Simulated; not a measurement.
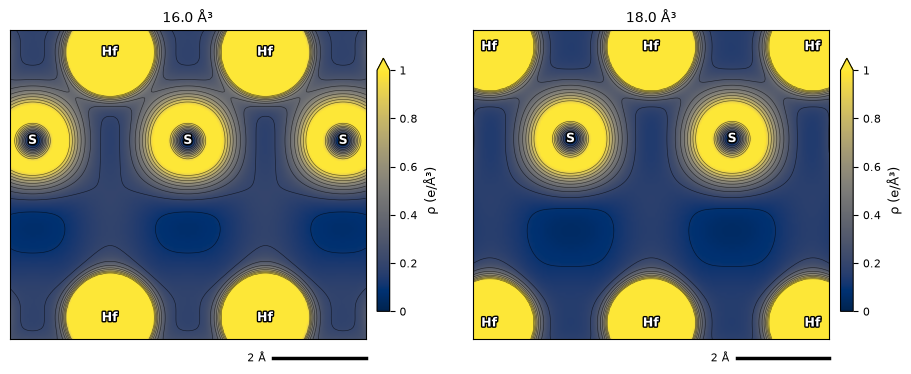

HfS. The valence charge density (pseudo) of cells scaled evenly to different volumes (given per atom above each panel), on the (110) plane of each (indices in the axes of the cell below), at one length scale and on one colour scale.

A structure from a database of computed crystals, not necessarily the ambient phase.

All numbers below come from Kohn-Sham DFT of a periodic cell, PBE, built-in PAW.

In a PAW calculation such maps are meaningful between the atoms, not at the nuclei.

The largest cell:

```
CELL_PARAMETERS angstrom
3.45159 0.00000 0.00000
-1.72579 2.98916 0.00000
0.00000 0.00000 3.49649
ATOMIC_POSITIONS crystal
Hf 0.00000 0.00000 0.00000
S 0.66667 0.33333 0.50000
```

| volume (Å³/atom) | Hf–S contact in the plane (Å) | ρ at its midpoint (e/Å³) | pressure (GPa) | 
| --- | --- | --- | --- |
| 16.00 | 2.547 | 0.409 | 13.6 | 
| 16.34 | 2.565 | ? | ? | 
| 18.04 | 2.651 | 0.339 | −6.0 | 

**Estimate the missing row, and compare with the calculation.**

Over the known rows ln ρ falls by 1.80 per Å of Hf–S distance (the line through the two), which gives 0.396 e/Å³ at 2.565 Å; the calculation gives 0.396 e/Å³. For the pressure, a straight line in volume between the neighbouring rows gives 10.3 GPa; the calculation gives 9.4, lower because pressure rises ever faster on compression.

Cost: 3 timed runs behind this (PBE single point; inputs of 2 atoms) needed 1.9 to 2.2 s of wall time each, on 2 threads of AMD EPYC 7B13 (Zen 3). Launch command: `dft run input.yaml --threads 2 --pin off --max-ram 5120MiB --backend cpu --events-out ev --progress --plain --runs-dir out`. The hosts were shared, so the times are rough. The program was a development build.
